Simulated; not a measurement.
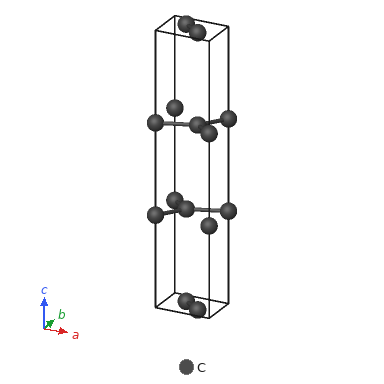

System: C, space group R-3m (No. 166). The picture shows the conventional cell.

Starting cell:
```
C
1.0
     2.10944   -1.21791   -0.01205
     2.10944    1.21791   -0.01205
    -1.38896    0.00000    3.04696
C
2
Direct
  0.83351 0.83351 0.00054
  0.16649 0.16649 0.99946
```

Calculation: infrared-active and silent optical phonons at the zone centre of an insulator with atoms at rest in the given cell, intensity summed over the level, zero macroscopic field, imaginary frequencies are negative; PAW. Level: LDA, no spin polarisation.

- wave cutoff: 420 eV
- k mesh: 18×18×12
- occupations: fixed
- pressure: 5 GPa

Predict the zone-centre optical phonon frequencies (the three acoustic modes are left out).

No frequency is imaginary, so the structure is stable to these displacements (zone-boundary modes weren't tested here). The highest mode lies at 1628.0 cm⁻¹. The optical modes lie at 874.0, 1627.6, 1628.0 cm⁻¹.

| frequency (cm⁻¹) |
| --- |
| 874.0 |
| 1627.6 |
| 1628.0 |

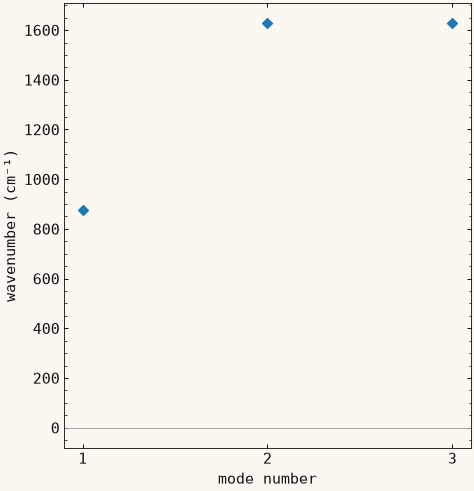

Limits of the calculation: a crossing between the sampled k points may be missed; response not fully shown to be converged on the k mesh; gap may have closed between mesh points.

Cost: the LDA phonon run behind this took 80 s on one thread of AMD EPYC 9R45 (Zen 5), with a peak memory of 2.3 GiB. Launch command: `dft run input.yaml --threads 1 --pin off --max-ram 3072MiB --backend cpu --events-out ev --progress --plain --runs-dir out`. The host was shared, so the time is rough. The program was a development build.
